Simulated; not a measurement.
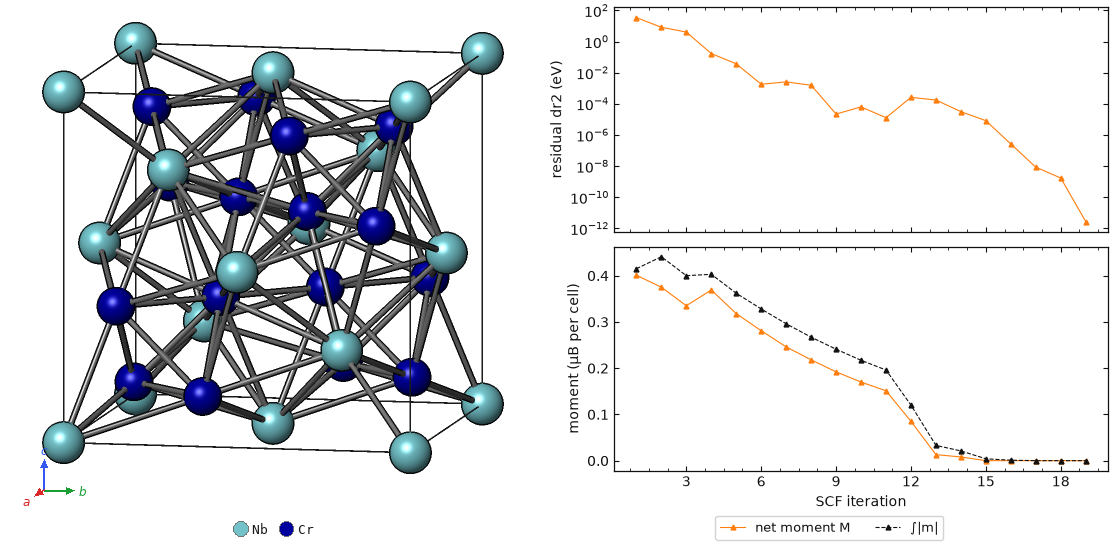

Beside the plot: the structure in its conventional cell.

The plot shows the SCF iterations of a calculation: density residual dr2, magnetic moments. dr2 is the charge part; the magnetisation has a residual of its own.

Program: an electronic-structure code.

```
crystal:
  lattice:
    - [0.0, 3.487, 3.487]
    - [3.487, 0.0, 3.487]
    - [3.487, 3.487, 0.0]
  atoms:
    - { symbol: Nb, position: [0.5, 0.5, 0.5], spin: 0.1 }
    - { symbol: Nb, position: [0.75, 0.75, 0.75], spin: 0.1 }
    - { symbol: Cr, position: [0.125, 0.125, 0.125], spin: 0.3 }
    - { symbol: Cr, position: [0.625, 0.125, 0.125], spin: 0.3 }
    - { symbol: Cr, position: [0.125, 0.125, 0.625], spin: 0.3 }
    - { symbol: Cr, position: [0.125, 0.625, 0.125], spin: 0.3 }
magnetization:
  spin_polarized: true
hamiltonian:
  xc: pbe
  pseudopotentials: { kind: paw }
basis:
  ecutwfc: 420
kpoints:
  mp_grid: { grid: [6, 6, 6] }
scf:
  occupations: { method: fermi_dirac, width: 0.1 }
  lower_state_search: "off"
output:
  forces: true
  stress: true
```

### How did this run end?

The run converged; it took 19 iterations. The residual falls unevenly and jumps up by a factor of two or more twice on the way down, most sharply at step 12 (by a factor of about 20). The program keeps the magnetisation out of the quasi-Newton mixer until iteration 10 and then restarts the mixer with it. The program put off closing at iteration 17, as the moment had not settled.

### What is the residual at the start and at the end?

It starts near 30 and ends near 3 × 10⁻¹² eV.

### What happens to the magnetisation?

The net moment goes from 0.40 to 0.00 μB per cell. ∫|m| ends at 0.0 μB, so the magnetism dies out.

Time and hardware: the run behind this (6 atoms in its input) took 7.1 s of wall time on 2 threads (processor not recorded). The program was a development build.
